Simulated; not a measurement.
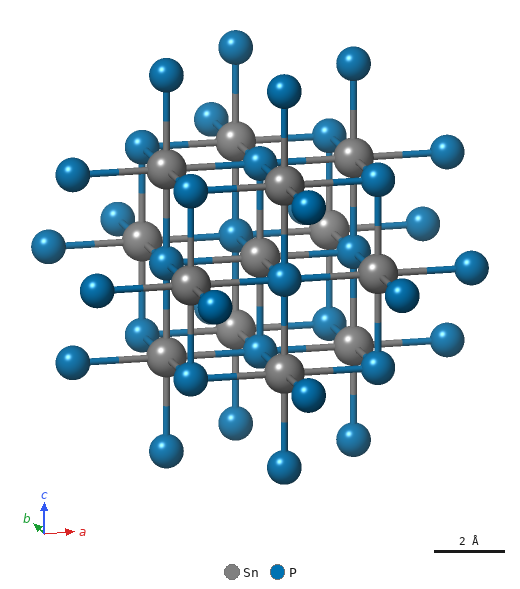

The starting point is solid SnP (set up in Fm-3m). A ball-and-stick model of the conventional cell (4 times the calculation's cell), seen slightly off an axis. Lengths and directions refer to the drawn axes.

Computed with an electronic-structure code, DFT, PBEsol, PAW with the program's default frozen-core files, scalar-relativistic. Set-up: plane-wave cutoff 420 eV; k-point mesh 10 × 10 × 10; occupations fermi dirac; smearing width 0.05 eV; no spin polarisation.

The variant: All lengths are scaled by −1.0 % (volume −3.0 %), the atoms keeping their fractional coordinates. No relaxation follows.

What is the effect?

Near-neighbour distances before and after: P–Sn 2.779 → 2.751 Å. The space group stays Fm-3m (No. 225). The energy falls by 2.3 meV per atom. Pressure: −1.8 GPa before, 0.7 GPa after. All forces vanish by symmetry.

Cost: of two timed runs behind this (inputs of 2 atoms), the shorter took 3.5 s of wall time and the longer 15 s, on one thread of AMD EPYC 7R43 (Zen 3). The hosts were shared, so the times are rough. The program was a development build.
